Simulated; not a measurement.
Single-point calculation of AlInAs2

The run: single-point calculation of AlInAs2 (P-4m2, 4 atoms in the cell). Method and program: DFT, PBE, plane waves, norm-conserving potentials, no spin polarisation.

The structure derives from an entry of the Crystallography Open Database. Figures and captions count atoms from 1; the log counts them from 0 in places.

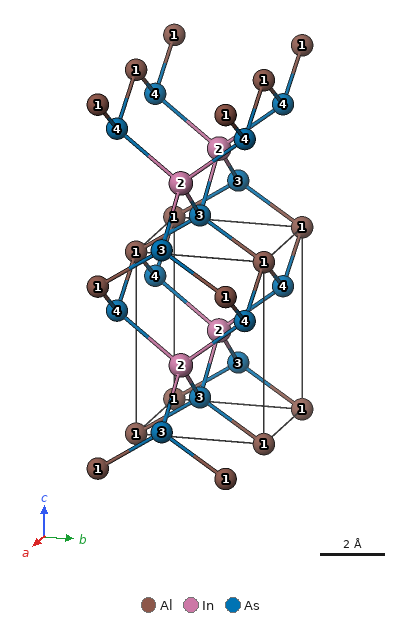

Figure 1. The structure as given in the input (ball-and-stick view of the cell of the calculation, repeated 2 × 1 × 2, seen slightly off an axis; atoms are numbered from 1 in the order of the input). Near neighbours in the crystal (not all of them lie inside the picture): Al has 4 As at 2.50 Å; In has 4 As at 2.65 Å; As has 2 Al at 2.50 Å and 2 In at 2.65 Å.

## Input file
```yaml
crystal:
  lattice:
    - [4.2024553402, 0.0, 0.0]
    - [0.0, 4.2024553402, 0.0]
    - [0.0, 0.0, 5.9583025801]
  atoms:
    - { symbol: Al, position: [0.0, 0.0, 0.0] }
    - { symbol: In, position: [0.5, 0.5, 0.5] }
    - { symbol: As, position: [0.0, 0.5, 0.2281296417] }
    - { symbol: As, position: [0.5, 0.0, 0.7718703583] }
kpoints:
  mp_grid: { grid: [8, 8, 6] }
hamiltonian:
  xc: pbe
  pseudopotentials: { kind: nc }
scf:
  occupations: { method: gaussian, width: 0.1 }
output:
  forces: true
  eigenvalues: true
  stress: true
```

Run on 4 threads of Arm Neoverse V2, 24 GiB of memory available, shared host.

Launched with:
```bash
dft run input.yaml --threads 4 --pin off --max-ram 12288MiB --backend cpu --events-out ev --progress --plain --runs-dir out
```

## Log
```
Engine: dft, aarch64-unknown-linux-gnu
Pseudopotentials: kind: nc
Pseudopotential: Al, nc, valence charge 3, recommended cutoff 544.227725 eV (normal), Al.nc.paw
Pseudopotential: In, nc, valence charge 13, recommended cutoff 952.398519 eV (normal), In.nc.paw
Pseudopotential: As, nc, valence charge 15, recommended cutoff 1142.878222 eV (normal), As.nc.paw
Functional definition: PBE
  parameter kappa = 0.804
  parameter beta = 0.06672455060314922
  exchange = pbe_x(kappa = kappa, mu = beta*pi^2/3)
  correlation = pbe_c(beta = beta)
Crystal: 4 atoms, lattice volume = 105.227 Å³
Basis set: ecut = 1142.878222 eV, 9237 PW (Γ), exchange–correlation on 96×96×144 points (8 copies of the dense FFT grid, shifted against one another)
Bands: 28, of which v1, the nominal top of the filled ones, is band 23 counted from 1 (22 counted from 0)
Symmetry: 8 space group operations
Space group: P-4m2 (ITA 115), of the structure as read, at distance tolerance 4.7e-5 Å
k-points: 60 of 384 (time reversal used)
Non-local potential: Al, projectors of the file, l = 0: 2, l = 1: 2, l = 2: 2
Non-local potential: In, projectors of the file, l = 0: 2, l = 1: 2, l = 2: 2, l = 3: 1
Non-local potential: As, projectors of the file, l = 0: 2, l = 1: 2, l = 2: 2
Initial density: superposition of atomic densities (chi_scale 0.1, normalization cell, long waves kept (reshape's long-wave potential 0.02 eV rms))
Initial wavefunctions: pseudopotential atomic-orbital guess
Functional: x = pbe(κ = 0.804, μ = 0.2195149727645171), c = pbe(β = 0.06672455060314922)
SCF iter   1: F=—  HF=-7748.957330 eV  |F-HF|=—  |Δ(HF+E_count)|=         —  Δρ=3.13e-2  dr2=9.05e-1  ethr=3.10e-3  ⟨swp⟩=6.9  Hψ=7639  notcnv=0
preconditioner: auto → Resta (q_TF=auto, 2.377 Å⁻¹)  ε∞=3.3  [insulator: Δε(μ)=0.570 eV  Ē_g=12.152 eV  σ=0.100 eV  W_gap=1.00  n_scr=28 (ndim 8)  ℏωp=18.5 eV  f_vac=0.000  D(μ)=0.00/eV (n_scr^D=0)  ε∞_Penn≈3.3]
SCF iter   2: F=—  HF=-7748.827887 eV  |F-HF|=—  |Δ(HF+E_count)|=   1.29e-1  Δρ=1.77e-2  dr2=3.13e-1  ethr=1.97e-3  ⟨swp⟩=1.3  Hψ=2191  notcnv=0
SCF iter   3: F=—  HF=-7748.787850 eV  |F-HF|=—  |Δ(HF+E_count)|=   4.00e-2  Δρ=2.74e-3  dr2=5.27e-3  ethr=6.80e-4  ⟨swp⟩=3.0  Hψ=3241  notcnv=0  defer=43
SCF iter   4: F=—  HF=-7748.790818 eV  |F-HF|=—  |Δ(HF+E_count)|=   2.97e-3  Δρ=8.90e-4  dr2=6.53e-4  ethr=1.15e-5  ⟨swp⟩=2.0  Hψ=3002  notcnv=0  defer=43
SCF iter   5: F=—  HF=-7748.791202 eV  |F-HF|=—  |Δ(HF+E_count)|=   3.84e-4  Δρ=2.09e-4  dr2=6.43e-5  ethr=1.42e-6  ⟨swp⟩=2.2  Hψ=2886  notcnv=0  defer=43
SCF iter   6: F=—  HF=-7748.791707 eV  |F-HF|=—  |Δ(HF+E_count)|=   5.05e-4  Δρ=7.23e-5  dr2=2.99e-6  ethr=1.40e-7  ⟨swp⟩=2.5  Hψ=2572  notcnv=0  defer=51
SCF iter   7: F=—  HF=-7748.791710 eV  |F-HF|=—  |Δ(HF+E_count)|=   3.21e-6  Δρ=2.02e-5  dr2=2.71e-7  ethr=6.50e-9  ⟨swp⟩=3.0  Hψ=3177  notcnv=0  defer=54
SCF iter   8: F=-7748.791711 eV  HF=-7748.791710 eV  |F-HF|=1.41e-8  |Δ(HF+E_count)|=   2.55e-7  Δρ=3.05e-6  dr2=1.14e-8  ethr=2.17e-10  ⟨swp⟩=15.9  Hψ=11600  notcnv=0
SCF 1 converged in 8 iterations: F = -7748.791711 eV  dr2 = 1.14e-8
SCF converged after 8 iterations
Free energy (F): -7748.791711 eV
Harris-Foulkes:  -7748.791710 eV  (|F-HF|=1.41e-8)
Internal energy: -7748.791709 eV  (E = F + TS)
E sigma→0 (E₀):  -7748.791710 eV
Entropy (-TS):   -0.000001 eV (-0.000 meV/atom)
Fermi energy:    7.132345 eV
--- Per-component energies (eV) ---
  E_band       = -595.348150
  E_kinetic    = 5306.233079
  E_local      = -7077.993100  (includes V_loc(G=0)·N_el)
  E_nonlocal   = -2656.476371
  E_hartree    = 2525.198137
  E_xc         = -1972.082428
  E_vxc        = -1217.509022  (∫ρ·V_xc dr)
  E_ewald      = -3873.671026
  E_smearing   = -0.000001  (= −TS)
  E_closure    = 0.000000  (closes the sum)
  Σ components = -7748.791711   (vs F -7748.791711, Δ=0.00e0)
--- Forces (eV/Å), atoms counted from 1 ---
  atom   1  Al    -0.00000000     0.00000000     0.00000000
  atom   2  In    -0.00000000     0.00000000     0.00000000
  atom   3  As     0.00000000     0.00000000    -0.00487585
  atom   4  As     0.00000000     0.00000000     0.00487585
  max |Σ_I F_I| component: 1.39e-17 eV/Å
--- Stress (GPa, compression-positive) ---
        0.032531       0.000000      -0.000000
        0.000000       0.032531       0.000000
       -0.000000       0.000000       0.045060
  P = ⅓ Tr σ = 0.0367 GPa (0.367 kbar)
--- Band table (eV; the first three rows and the last of 60) ---
  k-point 0: bands = ["-27.9107", "-27.9107", "-27.9075", "-27.9071", "-27.9007", "-27.9007", "-27.8961", "-27.8959", "-27.8955", "-27.8949", "-7.4066", "-7.2898", "-7.2898", "-7.2362", "-7.2116", "-4.7629", "-2.9502", "1.3526", "4.6299", "4.6299", "6.5937", "6.8851", "6.8851", "7.3631", "8.6489", "8.9764", "10.9096", "10.9096"]
  k-point 1: bands = ["-27.9106", "-27.9106", "-27.9075", "-27.9072", "-27.9007", "-27.9007", "-27.8961", "-27.8959", "-27.8955", "-27.8949", "-7.4082", "-7.2900", "-7.2900", "-7.2354", "-7.2116", "-4.6767", "-3.1366", "1.6382", "4.7188", "4.7188", "5.7064", "6.6560", "6.6560", "8.1259", "8.8031", "9.2011", "10.6337", "11.2620"]
  k-point 2: bands = ["-27.9106", "-27.9106", "-27.9074", "-27.9072", "-27.9007", "-27.9007", "-27.8960", "-27.8960", "-27.8954", "-27.8950", "-7.4112", "-7.2904", "-7.2904", "-7.2340", "-7.2116", "-4.4272", "-3.5629", "2.3474", "4.5772", "4.9612", "4.9612", "6.1764", "6.1764", "8.6839", "9.2852", "9.8058", "10.0988", "12.1202"]
  k-point 59: bands = ["-27.9111", "-27.9105", "-27.9065", "-27.9065", "-27.9014", "-27.9004", "-27.8956", "-27.8956", "-27.8952", "-27.8952", "-7.3866", "-7.3866", "-7.2477", "-7.2441", "-7.2083", "-2.9096", "-2.9096", "1.5135", "1.6735", "3.8436", "4.0521", "4.1769", "4.1769", "11.1959", "11.1959", "11.1970", "11.8560", "11.9703"]
```

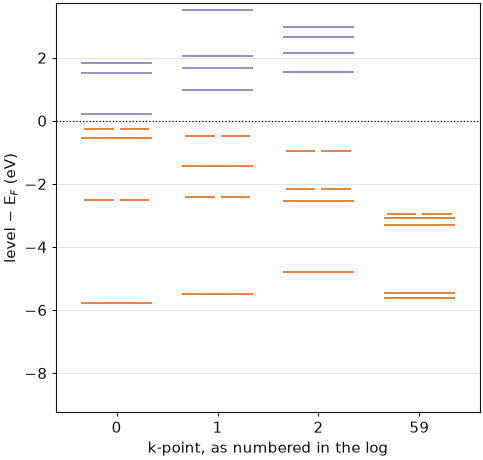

Figure 2. Kohn–Sham levels near the Fermi level (dotted) at the few k-points that the log prints; levels within 0.02 eV of each other stand side by side. Among these points the highest filled and lowest empty levels are 0.48 eV apart, which is the gap on the mesh.

## Summary

```csv
quantity,value
outcome,converged
space group (tolerance 0.01 Å),P-4m2 (115)
electrons treated,46
free energy,−7748.7917 eV
Fermi energy,7.132 eV
gap on the k-point mesh,0.48 eV
pressure,0.04 GPa
largest force (length of the vector),0.005 eV/Å
wall time,13 s (CPU time 53 s)
peak memory,0.83 GiB
```

## Notes

Settings chosen away from the usual ones: hamiltonian.pseudopotentials set to {"kind": "nc"}; basis.ecutwfc removed.
